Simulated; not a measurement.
Single-point calculation of EuZn2As2

The run: single-point calculation of EuZn2As2 (5 atoms in the cell). Method and program: DFT PBE, scalar-relativistic, plane waves, PAW, spin-polarised.

The structure derives from a Materials Project entry. Figures and captions count atoms from 1; the log counts them from 0 in places.

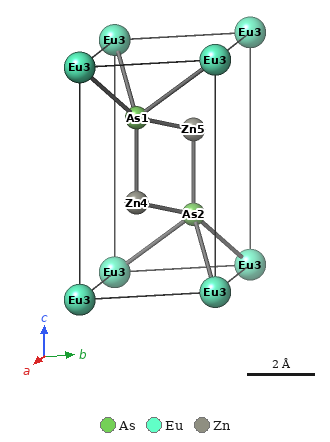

**Figure 1.** The input geometry (ball-and-stick view of the cell of the calculation, seen slightly off an axis; atoms are numbered from 1 in the order of the input). An atom can appear more than once, as a periodic image. Near neighbours in the periodic cell (some may lie outside the picture): As has 3 Eu at 3.09 Å and 4 Zn at 2.54 to 2.60 Å; Eu has 6 As at 3.09 Å; Zn has 4 As at 2.54 to 2.60 Å.

**The input**
```yaml
crystal:
  lattice:
    - [4.22098396, 0.0, 0.0]
    - [-2.11049198, 3.65547934, 0.0]
    - [0.0, 0.0, 7.11114449]
  atoms:
    - { symbol: As, position: [0.6666666667, 0.3333333333, 0.73305313] }
    - { symbol: As, position: [0.3333333333, 0.6666666667, 0.26694687] }
    - { symbol: Eu, position: [0.0, 0.0, 0.0], spin: 7.0 }
    - { symbol: Zn, position: [0.6666666667, 0.3333333333, 0.36750673] }
    - { symbol: Zn, position: [0.3333333333, 0.6666666667, 0.63249327] }
basis:
  ecutwfc: 420
kpoints:
  mp_grid: { grid: [6, 6, 4] }
hamiltonian:
  xc: pbe
scf:
  occupations: { method: gaussian, width: 0.1 }
  lower_state_search: "off"
output:
  forces: true
  stress: true
  eigenvalues: true
  populations: true
  hubbard: { sites: [{ species: Eu, l: f }] }
magnetization:
  spin_polarized: true
```

Launched with:
```bash
dft run input.yaml --threads 8 --pin off --max-ram 14336MiB --backend cpu --events-out ev --progress --plain --runs-dir out
```

**Output**
```
Eu: projections on atomic orbitals take those of the free atom [Kr 4d10] 4f7 5s2 5p6 5d0 6s2, of charge +0.00 (hamiltonian.pseudopotentials.projection_atoms); the dataset's partial waves leave at most 1.0e-3 of an orbital's norm unspanned inside its sphere
Engine: dft, x86_64-unknown-linux-gnu
Pseudopotentials: kind: paw
Pseudopotential: As, paw, valence charge 15, recommended cutoff 420 eV (normal), As.paw
Pseudopotential: Eu, paw, valence charge 17, recommended cutoff 420 eV (normal), Eu.paw
Pseudopotential: Zn, paw, valence charge 12, recommended cutoff 420 eV (normal), Zn.paw
Functional definition: PBE
  parameter kappa = 0.804
  parameter beta = 0.06672455060314922
  exchange = pbe_x(kappa = kappa, mu = beta*pi^2/3)
  correlation = pbe_c(beta = beta)
Crystal: 5 atoms, lattice volume = 109.723 Å³
Basis set: ecut = 420 eV, 2105 PW (Γ), exchange–correlation on 60×60×96 points (8 copies of the dense FFT grid, shifted against one another)
Bands: 47, of which v1, the nominal top of the filled ones, is band 36 counted from 1 (35 counted from 0)
Symmetry: 12 space group operations
Space group: P-3m1 (ITA 164), of the structure as read, at distance tolerance 4.8e-5 Å
Magnetic group: BNS 164.85 (UNI 1315), of the structure as read, at distance tolerance 4.8e-5 Å
k-points: 24 of 144
Non-local potential: As, projectors of the file, l = 0: 2, l = 1: 2, l = 2: 3, l = 3: 1
Non-local potential: Eu, projectors of the file, l = 0: 3, l = 1: 2, l = 2: 2, l = 3: 3
Non-local potential: Zn, projectors of the file, l = 0: 2, l = 1: 2, l = 2: 3, l = 3: 1
PAW form: soft (Blöchl's): semilocal exchange-correlation on the pseudo side does not see the compensation charge
PAW one-centre angular grid: As, 590 points (default); XC on 64 Gauss nodes
PAW one-centre angular grid: Eu, 590 points (default); XC on 64 Gauss nodes
PAW one-centre angular grid: Zn, 590 points (default); XC on 64 Gauss nodes
Initial density: superposition of atomic densities (chi_scale 0.1, normalization cell)
Starting moments: Σ|m| = 7 μB on 1 of 5 sites
Initial wavefunctions: pseudopotential atomic-orbital guess
Functional: x = pbe(κ = 0.804, μ = 0.2195149727645171), c = pbe(β = 0.06672455060314922)
SCF iter   1: F=—  HF=-25119.531832 eV  |F-HF|=—  |Δ(HF+E_count)|=         —  Δρ=1.96e-1 (↑1.96e-1 ↓1.45e-1)  dr2=8.90e0  dr2_m=2.87e1  M=7.000 μB ∫|m|=7.514 μB  β_m=1.00  ethr=3.10e-3  ⟨swp⟩=6.2  Hψ=8959  notcnv=0
preconditioner: auto → Kerker (q_TF=auto, 2.537 Å⁻¹)  [metal: Δε(μ)=0.076 eV  Ē_g=9.130 eV  σ=0.100 eV  W_gap=0.37  n_scr=34 (ndim 8)  ℏωp=24.8 eV  f_vac=0.011  D(μ)=0.18/eV (n_scr^D=0)]
spin=Collinear: Kerker preconditioning applied to the charge; magnetization (m = ρ↑ − ρ↓) channel mixes plain (no charge-response kernel on spin).
SCF iter   2: F=—  HF=-25112.722219 eV  |F-HF|=—  |Δ(HF+E_count)|=    6.81e0  Δρ=3.67e-2 (↑3.67e-2 ↓2.11e-2)  dr2=3.17e0  dr2_m=6.21e-1  M=7.000 μB ∫|m|=7.289 μB  β_m=1.00  ethr=3.10e-3  ⟨swp⟩=3.5  Hψ=6038  notcnv=0  defer=144
SCF iter   3: F=—  HF=-25114.799719 eV  |F-HF|=—  |Δ(HF+E_count)|=    2.08e0  Δρ=9.16e-3 (↑9.16e-3 ↓8.24e-3)  dr2=9.49e-1  dr2_m=5.05e-3  M=6.985 μB ∫|m|=7.172 μB  β_m=1.00  ethr=3.10e-3  ⟨swp⟩=3.0  Hψ=3483  notcnv=0  defer=149
SCF iter   4: F=—  HF=-25117.404626 eV  |F-HF|=—  |Δ(HF+E_count)|=    2.60e0  Δρ=3.36e-3 (↑2.34e-3 ↓3.36e-3)  dr2=6.27e-2  dr2_m=1.75e-3  M=6.950 μB ∫|m|=7.148 μB  β_m=1.00  ethr=1.34e-3  ⟨swp⟩=3.2  Hψ=4553  notcnv=0  defer=150
SCF iter   5: F=—  HF=-25118.924202 eV  |F-HF|=—  |Δ(HF+E_count)|=    1.52e0  Δρ=5.18e-3 (↑5.18e-3 ↓3.03e-3)  dr2=3.18e-2  dr2_m=1.03e-2  M=6.944 μB ∫|m|=7.112 μB  β_m=0.30  ethr=8.84e-5  ⟨swp⟩=2.2  Hψ=4465  notcnv=0  defer=158
SCF iter   6: F=—  HF=-25119.661198 eV  |F-HF|=—  |Δ(HF+E_count)|=   7.37e-1  Δρ=3.12e-3 (↑2.06e-3 ↓3.12e-3)  dr2=1.96e-2  dr2_m=3.43e-3  M=6.946 μB ∫|m|=7.117 μB  β_m=1.00  ethr=4.48e-5  ⟨swp⟩=2.5  Hψ=4646  notcnv=0  defer=158
SCF iter   7: F=—  HF=-25119.994906 eV  |F-HF|=—  |Δ(HF+E_count)|=   3.34e-1  Δρ=5.66e-3 (↑5.66e-3 ↓1.22e-3)  dr2=3.29e-2  dr2_m=1.06e-2  M=6.938 μB ∫|m|=7.082 μB  β_m=0.30  ethr=2.76e-5  ⟨swp⟩=2.6  Hψ=4259  notcnv=0  defer=158
SCF iter   8: F=—  HF=-25120.116661 eV  |F-HF|=—  |Δ(HF+E_count)|=   1.22e-1  Δρ=6.88e-3 (↑6.88e-3 ↓1.47e-3)  dr2=5.96e-2  dr2_m=8.86e-3  M=6.951 μB ∫|m|=7.135 μB  β_m=1.00  ethr=2.76e-5  ⟨swp⟩=2.5  Hψ=3980  notcnv=0  defer=154
SCF iter   9: F=—  HF=-25120.179397 eV  |F-HF|=—  |Δ(HF+E_count)|=   6.27e-2  Δρ=1.45e-3 (↑1.45e-3 ↓1.01e-3)  dr2=4.29e-3  dr2_m=4.89e-4  M=6.945 μB ∫|m|=7.109 μB  β_m=1.00  ethr=2.76e-5  ⟨swp⟩=2.4  Hψ=4271  notcnv=0  defer=154
SCF iter  10: F=—  HF=-25120.205755 eV  |F-HF|=—  |Δ(HF+E_count)|=   2.64e-2  Δρ=4.64e-3 (↑4.64e-3 ↓2.53e-4)  dr2=2.08e-2  dr2_m=5.54e-3  M=6.942 μB ∫|m|=7.091 μB  β_m=0.30  ethr=6.05e-6  ⟨swp⟩=2.3  Hψ=4194  notcnv=0  defer=156
SCF iter  11: F=—  HF=-25120.215053 eV  |F-HF|=—  |Δ(HF+E_count)|=   9.30e-3  Δρ=6.52e-4 (↑6.52e-4 ↓4.38e-4)  dr2=9.55e-4  dr2_m=3.18e-5  M=6.944 μB ∫|m|=7.106 μB  β_m=1.00  ethr=6.05e-6  ⟨swp⟩=2.1  Hψ=3572  notcnv=0  defer=156
SCF iter  12: F=—  HF=-25120.221734 eV  |F-HF|=—  |Δ(HF+E_count)|=   6.68e-3  Δρ=3.65e-4 (↑3.65e-4 ↓3.26e-4)  dr2=2.46e-5  dr2_m=1.13e-4  M=6.945 μB ∫|m|=7.111 μB  β_m=1.00  ethr=1.34e-6  ⟨swp⟩=2.1  Hψ=3407  notcnv=0  defer=156
SCF iter  13: F=—  HF=-25120.224518 eV  |F-HF|=—  |Δ(HF+E_count)|=   2.78e-3  Δρ=1.72e-4 (↑1.72e-4 ↓6.13e-5)  dr2=1.89e-5  dr2_m=1.04e-5  M=6.944 μB ∫|m|=7.110 μB  β_m=0.30  ethr=3.46e-8  ⟨swp⟩=2.5  Hψ=3974  notcnv=0  defer=155
SCF iter  14: F=—  HF=-25120.226359 eV  |F-HF|=—  |Δ(HF+E_count)|=   1.84e-3  Δρ=2.18e-4 (↑2.18e-4 ↓6.81e-5)  dr2=3.25e-5  dr2_m=1.89e-5  M=6.944 μB ∫|m|=7.109 μB  β_m=0.30  ethr=2.67e-8  ⟨swp⟩=2.0  Hψ=3829  notcnv=0  defer=155
Mixer restart at iter 14: flushing history
spin-set hold released at iteration 14 (site moments contracting): the magnetisation degrees of freedom join the quasi-Newton model from the next iteration; the mixer history was flushed
SCF iter  15: F=—  HF=-25120.227287 eV  |F-HF|=—  |Δ(HF+E_count)|=   9.28e-4  Δρ=8.14e-5 (↑8.14e-5 ↓7.80e-5)  dr2=1.69e-5  dr2_m=1.73e-6  M=6.944 μB ∫|m|=7.110 μB  β_m=0.65  ethr=2.67e-8  ⟨swp⟩=2.1  Hψ=3803  notcnv=0  defer=155
SCF iter  16: F=—  HF=-25120.228939 eV  |F-HF|=—  |Δ(HF+E_count)|=   1.65e-3  Δρ=2.48e-3 (↑2.48e-3 ↓4.98e-5)  dr2=6.23e-3  dr2_m=1.59e-3  M=6.943 μB ∫|m|=7.100 μB  β_m=0.41  ethr=2.38e-8  ⟨swp⟩=3.0  Hψ=5725  notcnv=0  defer=155  recentre
SCF iter  17: F=—  HF=-25120.228232 eV  |F-HF|=—  |Δ(HF+E_count)|=   7.07e-4  Δρ=8.84e-5 (↑8.84e-5 ↓5.13e-5)  dr2=2.12e-6  dr2_m=4.83e-6  M=6.944 μB ∫|m|=7.109 μB  β_m=0.70  ethr=2.38e-8  ⟨swp⟩=2.8  Hψ=4419  notcnv=0  defer=156
SCF iter  18: F=—  HF=-25120.228230 eV  |F-HF|=—  |Δ(HF+E_count)|=   2.18e-6  Δρ=8.87e-5 (↑8.87e-5 ↓1.76e-5)  dr2=5.95e-6  dr2_m=2.76e-6  M=6.944 μB ∫|m|=7.109 μB  β_m=0.70  ethr=2.99e-9  ⟨swp⟩=2.0  Hψ=3394  notcnv=0  defer=156
iter 19 met the thresholds in force, and the SCF goes on: an eigenvalue changes by 0.69 meV, over its tolerance of 0.50 meV (output.eigenvalues, Limitations)
SCF iter  19: F=-25120.228230 eV  HF=-25120.228230 eV  |F-HF|=3.80e-8  |Δ(HF+E_count)|=   4.50e-7  Δρ=3.84e-6 (↑3.84e-6 ↓3.07e-6)  dr2=4.42e-8  dr2_m=2.01e-9  M=6.944 μB ∫|m|=7.110 μB  β_m=0.62  ethr=1.41e-10  ⟨swp⟩=11.6  Hψ=12153  notcnv=0
SCF iter  20: F=-25120.228230 eV  HF=-25120.228230 eV  |F-HF|=1.28e-9  |Δ(HF+E_count)|=   7.40e-9  Δρ=1.81e-6 (↑1.81e-6 ↓1.42e-6)  dr2=1.67e-8  dr2_m=5.94e-10  M=6.944 μB ∫|m|=7.110 μB  ethr=6.23e-11  ⟨swp⟩=2.4  Hψ=6946  notcnv=0
SCF 1 converged in 20 iterations: F = -25120.228230 eV  dr2 = 1.67e-8
  greatest PAW one-centre occupation: 1.000 electrons in one spin orbital (limit 2), on the Eu atom at site 2 (counted from 0), in its partial waves of l = 0
```

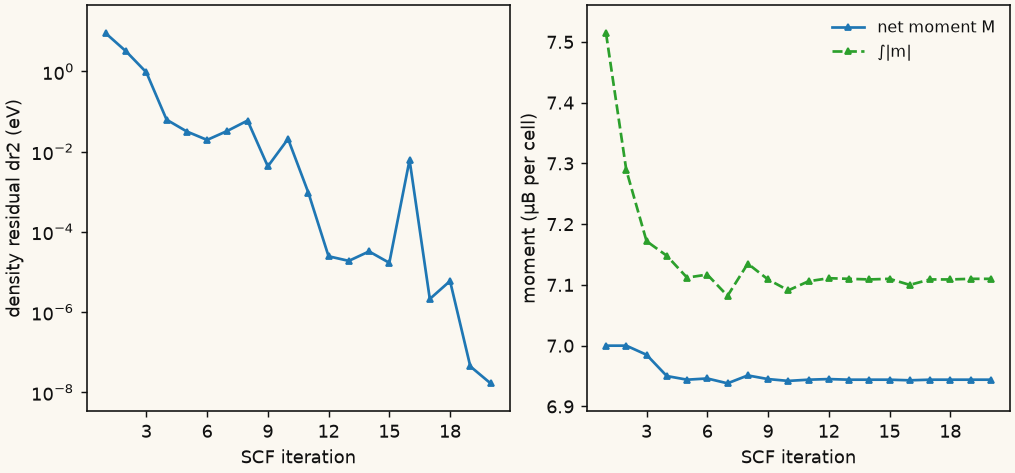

**Figure 2.** Convergence of the self-consistent field: density residual dr2 and magnetic moment against the SCF iteration. The residual falls unevenly and jumps up by a factor of two or more 3 times on the way down. The net moment stays at 6.9 μB per cell.

```
SCF converged after 20 iterations
an eigenvalue changed by more than its tolerance at an iteration that met the thresholds in force, so the SCF went on 1 time: the last check found none over its tolerance
Magnetization: 6.9445 μB (38.9722 up, 32.0278 down)
Absolute magnetization: 7.1106 μB (∫|ρ↑−ρ↓|, with the PAW one-centre terms)
Spin contamination: 0.0305 ħ² per cell (⟨S²⟩ above its minimum at these occupations)
Per-site moments (μB) at R_I (Å): [(-0.025857716555279377, 1.0476414872568742), (-0.0258577165552791, 1.047641487256874), (6.769838797504716, 1.2742469034244286), (-0.001353227516614245, 1.047641487256874), (-0.0013532275166150784, 1.0476414872568742)]
Free energy (F): -25120.228230 eV
Harris-Foulkes:  -25120.228230 eV  (|F-HF|=1.28e-9)
Internal energy: -25120.220300 eV  (E = F + TS)
E sigma→0 (E₀):  -25120.224265 eV
Entropy (-TS):   -0.007930 eV (-1.586 meV/atom)
Fermi energy:    10.801362 eV
--- Per-component energies (eV) ---
  E_band       = -377.331078
  E_kinetic    = 823.330497
  E_local      = -8804.380797  (includes V_loc(G=0)·N_el)
  E_nonlocal   = 355.715482
  E_hartree    = 4132.343842
  E_xc         = -612.495928
  E_vxc        = -468.617793  (∫ρ·V_xc dr)
  E_paw        = -13711.648578  (= ΣΔE_a)
  E_vpaw       = -548.064787  (= ΣTr[D̂ρ^β])
  E_aug_tail   = -0.000674  (compensation charges beyond the density's cutoff)
  E_ewald      = -7303.084144
  E_smearing   = -0.007930  (= −TS)
  E_closure    = 0.000000  (closes the sum)
  Σ components = -25120.228230   (vs F -25120.228230, Δ=0.00e0)
--- Forces (eV/Å), atoms counted from 1 ---
  atom   1  As    -0.00000000    -0.00000000     0.15414426
  atom   2  As     0.00000000     0.00000000    -0.15414426
  atom   3  Eu    -0.00000000     0.00000000     0.00000000
  atom   4  Zn    -0.00000000    -0.00000000    -0.05026558
  atom   5  Zn    -0.00000000     0.00000000     0.05026558
  max |Σ_I F_I| component: 3.70e-17 eV/Å
--- Stress (GPa, compression-positive) ---
        0.944219       0.000000      -0.000000
        0.000000       0.944219      -0.000000
        0.000000      -0.000000      -0.162243
  P = ⅓ Tr σ = 0.5754 GPa (5.754 kbar)
--- Band table (eV; the first three rows and the last of 48) ---
  k-point 0 ↑: bands = ["-30.5897", "-24.7165", "-24.7165", "-24.7164", "-24.7164", "-24.7004", "-24.7004", "-24.7000", "-24.7000", "-24.6995", "-24.6994", "-9.4784", "-9.3139", "-9.3139", "-1.6235", "-0.4368", "2.9447", "2.9447", "2.9920", "2.9920", "3.1927", "3.1927", "3.2305", "3.2743", "3.3839", "3.3839", "5.0790", "8.7760", "8.7760", "9.7469", "9.8352", "9.8352", "10.3067", "10.5022", "10.5022", "10.5773", "10.6675", "10.9838", "11.0583", "11.0583", "11.2574", "11.9231", "12.6003", "12.6003", "13.3329", "13.3329", "14.7961"]
  k-point 1 ↑: bands = ["-30.5897", "-24.7165", "-24.7165", "-24.7163", "-24.7163", "-24.7003", "-24.7003", "-24.7001", "-24.7001", "-24.6995", "-24.6994", "-9.4793", "-9.3139", "-9.3139", "-1.4976", "-0.6149", "2.9406", "2.9406", "2.9956", "2.9956", "3.1088", "3.1955", "3.1955", "3.2859", "3.3809", "3.3809", "5.5697", "8.8543", "8.9104", "8.9104", "9.6712", "9.6712", "10.2613", "10.5047", "10.5047", "10.5259", "10.5773", "10.8128", "10.8635", "10.8635", "11.8505", "12.6044", "12.6044", "12.7439", "13.7390", "13.7390", "15.1152"]
  k-point 2 ↑: bands = ["-30.5897", "-24.7166", "-24.7166", "-24.7163", "-24.7163", "-24.7003", "-24.7003", "-24.7001", "-24.7001", "-24.6994", "-24.6994", "-9.4801", "-9.3139", "-9.3139", "-1.2870", "-0.8763", "2.9368", "2.9368", "2.9990", "2.9990", "3.0267", "3.1984", "3.1984", "3.2870", "3.3779", "3.3779", "6.2305", "7.9515", "9.2527", "9.2527", "9.2848", "9.2848", "10.3799", "10.5069", "10.5069", "10.5459", "10.5512", "10.5773", "10.7393", "10.7393", "12.0761", "12.5232", "12.5232", "13.6949", "14.5066", "14.5066", "15.1544"]
  k-point 23 ↓: bands = ["-27.5112", "-24.7212", "-24.7210", "-24.7210", "-24.7201", "-24.7063", "-24.7062", "-24.7062", "-24.7054", "-24.7049", "-24.7049", "-7.2132", "-7.2132", "-7.1341", "-0.3341", "-0.3341", "3.0778", "3.0936", "3.0936", "3.1180", "3.1434", "3.2002", "3.2002", "3.3120", "3.4822", "3.4822", "5.3089", "5.3089", "6.6916", "7.5199", "8.3929", "8.3929", "12.4468", "12.4468", "14.2801", "14.5269", "14.5269", "14.7211", "15.1652", "15.1652", "15.2371", "15.5609", "15.6403", "15.7384", "15.7384", "16.3805", "16.3805"]
--- Löwdin populations: 5 sites ---
  site symbol       q [e]    m [muB]
     0     As     16.0085    -0.0505
     1     As     16.0085    -0.0505
     2     Eu     17.0065     7.0266
     3     Zn     10.7710     0.0007
     4     Zn     10.7710     0.0007
  spilling = 0.006119 (of n_electrons = 71.000000)
--- Occupation matrices: 1 shell (Löwdin-built; ε = 2.00e-2, provisional) ---
  Eu2 f_4F: site group D3d (-3m)
  Eu2 f_4F up     Tr n = 6.8429  λ = 0.955 0.955 0.973 0.988 0.990 0.990 0.991  [7× z3 0.14 Eu(0.57)]
  Eu2 f_4F dn     Tr n = 0.0356  λ = 0.001 0.003 0.004 0.004 0.007 0.008 0.008  [7× z3 0.14 Eu(0.57)]
  Tr n, λ and their labels are of the run-group-symmetrised matrices; stabiliser: 12 of 24 elements of G0×{1,Θ} (closed), max defect 4.3e-15 at τ = 4.2e-3
```

**File populations.tsv**
```
# site	symbol	l	j	q_up	q_dn
# orbitals = lowdin
# n_electrons = 71.000000
# spilling = 0.006119
# projection_atom_Eu: [Kr 4d10] 4f7 5s2 5p6 5d0 6s2
0	As	0_4S	-	0.833510	0.836009
0	As	1_4P	-	2.146237	2.194304
0	As	2_3D	-	4.999253	4.999173
1	As	0_4S	-	0.833510	0.836009
1	As	1_4P	-	2.146237	2.194304
1	As	2_3D	-	4.999253	4.999173
2	Eu	0_5S	-	0.981944	0.985172
2	Eu	0_6S	-	0.219847	0.193613
2	Eu	1_5P	-	2.993150	2.988734
2	Eu	2_5D	-	0.978662	0.786860
2	Eu	3_4F	-	6.842929	0.035573
3	Zn	0_4S	-	0.402420	0.401337
3	Zn	2_3D	-	4.983435	4.983846
4	Zn	0_4S	-	0.402420	0.401337
4	Zn	2_3D	-	4.983435	4.983846
```

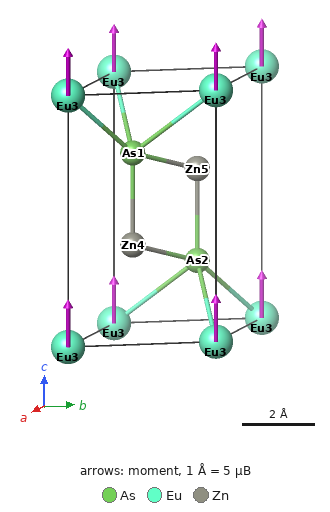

**Figure 3.** Magnetic moments of the sites as pink arrows (ball-and-stick view of the cell of the calculation, seen slightly off an axis; atoms are numbered from 1 in the order of the input); small moments hardly show. The run is collinear, so the axis drawn is arbitrary. Site moments: Eu3 (6.77 μB). They are counted near the atoms and needn't add up to the moment of the cell.

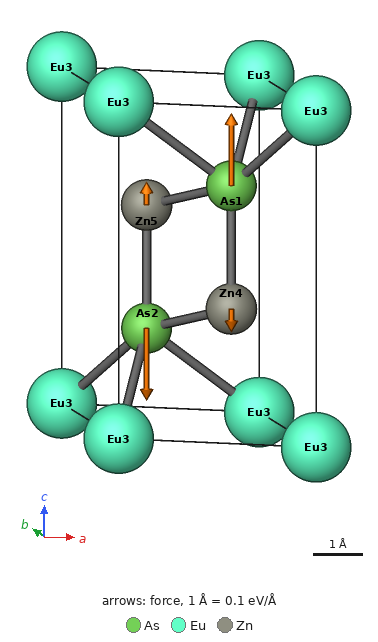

**Figure 4.** Forces on the atoms as orange arrows (ball-and-stick view of the cell of the calculation, seen slightly off an axis; atoms are numbered from 1 in the order of the input). The largest act on As1, As2 (0.15 eV/Å); Zn4, Zn5 (0.05 eV/Å). The geometry is not a stationary point of this energy.

**Summary**

```tsv
quantity	value
outcome	converged
space group (tolerance 0.01 Å)	P-3m1 (164)
electrons treated	71
free energy	−25120.2282 eV
Fermi energy	10.801 eV
gap on the k-point mesh	none (metallic)
net moment of the cell	6.94 μB
integrated absolute moment	7.11 μB
pressure	0.58 GPa
largest force (length of the vector)	0.154 eV/Å
hardware	8 threads of Intel Xeon (Granite Rapids), 32 GiB of memory available, shared host
wall time	2.6 s (CPU time 17 s)
peak memory	0.81 GiB
```

The electronic state found may not be the lowest one.
